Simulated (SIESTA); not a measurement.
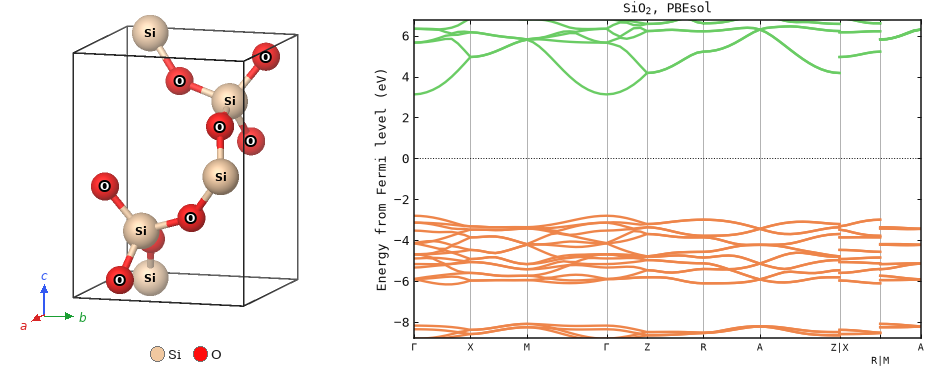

Band structure, beside the structure. Energies are counted from the Fermi level.

The material is SiO2, space group P4_32_12, 12 atoms in the cell; a = 4.976 Å, c = 6.901 Å (tetragonal axes).

SIESTA 5.4.2; PBEsol, PseudoDojo 0.4 standard (PBEsol files), DZP (energy shift 0.003 Ry) basis, no spin polarisation, no spin-orbit coupling, 6×6×4 k mesh.

Metal, semiconductor or insulator, and what is the gap?

An insulator. The gap along this path is 5.93 eV and direct: both edges lie at Γ.

How many bands meet at the valence-band top?

The top valence level at Γ is a single band, not degenerate (spin aside).

The basis of atomic orbitals isn't converged, which shifts gaps and empty levels. LDA, GGA and most meta-GGA functionals understate gaps. The cell is at 4 GPa in this functional. The usual form of SiO2 is α-quartz.

A run of the PBEsol band structure behind this (12 atoms in its input) took 8.8 min (wall time) on one thread of Intel Xeon at 2.5 GHz (Skylake/Cascade Lake). The command was `siesta < SiO2.fdf > SiO2.out 2>&1`. The host was shared with other jobs, which can slow a run.
